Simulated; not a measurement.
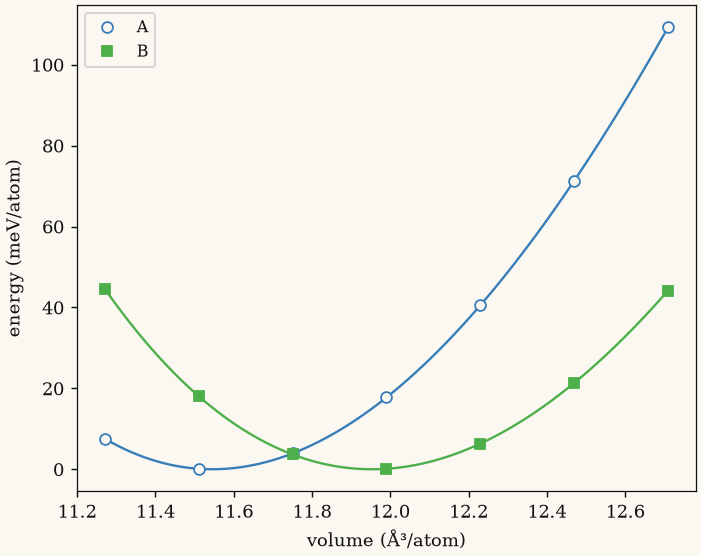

The figure compares two calculations of the energy against volume, each curve from its own zero. The first is for Mo₂N, space group R-3m (No. 166).

The cell holds 3 atoms.

Computed with an electronic-structure code: all-electron LAPW DFT, no spin polarisation; energies at scaled volumes of the given cell, shape and fractions fixed, counted from the fit's minimum, third-order Birch-Murnaghan fit. Level: LDA.

```json
{"setting": "k mesh", "value": "11×11×11"}
{"setting": "occupations", "value": "Fermi–Dirac"}
{"setting": "smearing width", "value": "0.05 eV"}
{"setting": "potentials", "value": "all electron LAPW, scalar relativistic"}
{"setting": "program settings", "value": "basis error eV/atom 0.002"}
```

In the second, the level changes from LDA to r2SCAN.

Which of A and B is the second calculation, and what did the change do?

Answer. B. The equilibrium volume rises from 11.54 to 11.95 Å³/atom (+3.6 %) and the bulk modulus falls from 355 to 330 GPa (−7.0 %).

For both, limits of the calculation: the atomic fractions, and in a volume scan the shape, are frozen while scaling, which makes layered, chain and framework solids too stiff.

V0 and the bulk modulus come from third-order Birch–Murnaghan fits.

Wall-clock times with 3 atoms in the input: LDA equation of state, 4.3 min; r2SCAN equation of state, 4.7 min. They ran on 2 threads of Arm Neoverse V2. This isn't a like-for-like benchmark. The hosts were shared, and the program was a development build.
